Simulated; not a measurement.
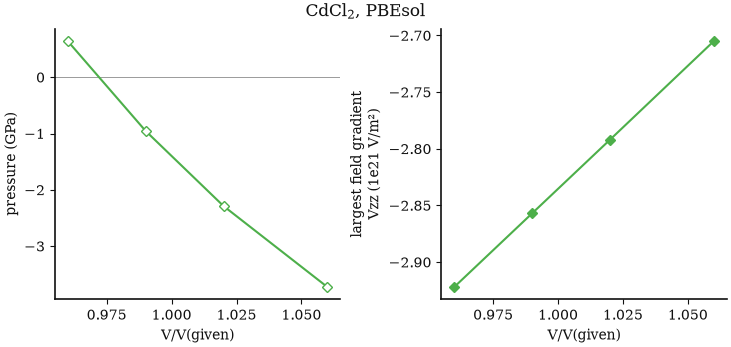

The figure shows the pressure and largest field gradient Vzz against V/V(given) for CdCl₂, space group R-3m (No. 166).

Structure:
```xyz
3
Lattice="1.9267 1.1124 5.8192 -1.9267 1.1124 5.8192 0.0000 -2.2248 5.8192" Properties=species:S:1:pos:R:3 pbc="T T T"
Cd    0.0000    0.0000    0.0000
Cl    0.0000    0.0000   13.0932
Cl    0.0000    0.0000    4.3644
```

Computed with an electronic-structure code: periodic Kohn-Sham DFT of a crystal at fixed atoms, scaled to the stated factor times the given cell; pressure positive in compression. Level: PBEsol.

method all-electron PAW; relativity scalar; k mesh 8×8×8; occupations Fermi–Dirac; smearing width 0.02 eV; nucleus Gaussian.

V(given) is 24.94 Å³/atom.

**How does the pressure vary with V/V(given)?**

It falls from 0.641 GPa at V/V(given) 0.96 to −3.726 GPa at 1.06, and changes sign near 0.97.

**How does the largest field gradient Vzz vary with V/V(given)?**

It rises from −2.922 1e21 V/m² at V/V(given) 0.96 to −2.705 1e21 V/m² at 1.06.

Note: field gradient without spin-orbit coupling on heavy atoms; shape and atomic fractions are frozen while scaling, which makes layered, chain and framework solids too stiff.

The computed values:

```
V/V(given)  pressure (GPa)  largest field gradient Vzz (1e21 V/m²)
      0.96           0.641                                  -2.922
      0.99          -0.955                                  -2.857
      1.02          -2.288                                  -2.792
      1.06          -3.726                                  -2.705
```

Run times: 4 timed runs behind this (inputs of 3 atoms) took 11 to 16 s of wall time each, on one thread of Intel Xeon Platinum 8488C (Sapphire Rapids). Launch command: `dft run input.yaml --threads 1 --pin off --max-ram 4096MiB --backend cpu --events-out ev --progress --plain --runs-dir out`. The hosts were shared with other jobs. The program was a development build.
